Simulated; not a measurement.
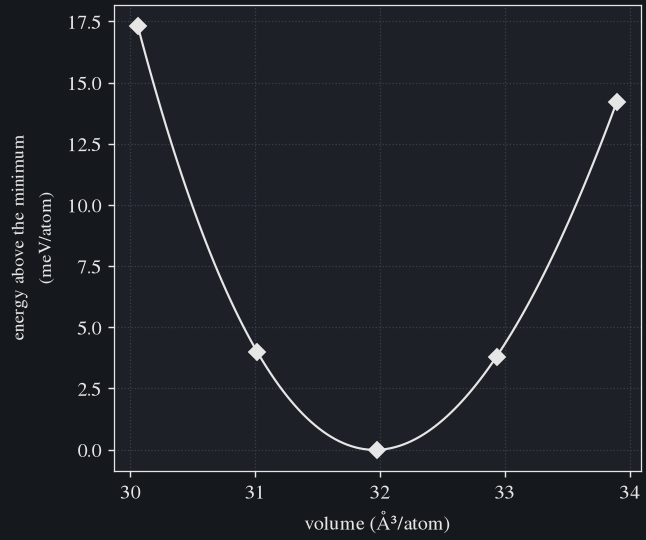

The plot gives the computed energy above the minimum against volume.

Calculation: third-order Birch-Murnaghan fit to density functional energies at scaled volumes of the given relaxed cell, shape and atoms relaxed at each volume (as far as symmetry leaves them free); energies count from the fitted minimum; plane waves with PAW datasets, Γ-centred k mesh. Level: r2SCAN, no spin polarisation.

**For which of these solids was it computed?**
A. YSn₃, Pm-3m (No. 221)
B. NaAg₂, Fd-3m (No. 227)
C. TlBi₂, P6/mmm (No. 191)

C, TlBi₂: energy above the minimum from 0.0 meV/atom to 17.3 meV/atom, V0 31.96 Å³/atom, B0 43.6 GPa. The others give: YSn₃, energy above the minimum from 0.0 meV/atom to 20.0 meV/atom, V0 25.91 Å³/atom, B0 62.2 GPa; NaAg₂, energy above the minimum from 0.0 meV/atom to 14.3 meV/atom, V0 20.68 Å³/atom, B0 53.9 GPa.

Run times: 15 of the runs behind this (inputs of 3 to 6 atoms) took 20 s to 2 min of wall time each (median 24 s), on one thread of Arm Neoverse V1 or Arm Neoverse V2. The hosts were shared with other jobs. The program was a development build.
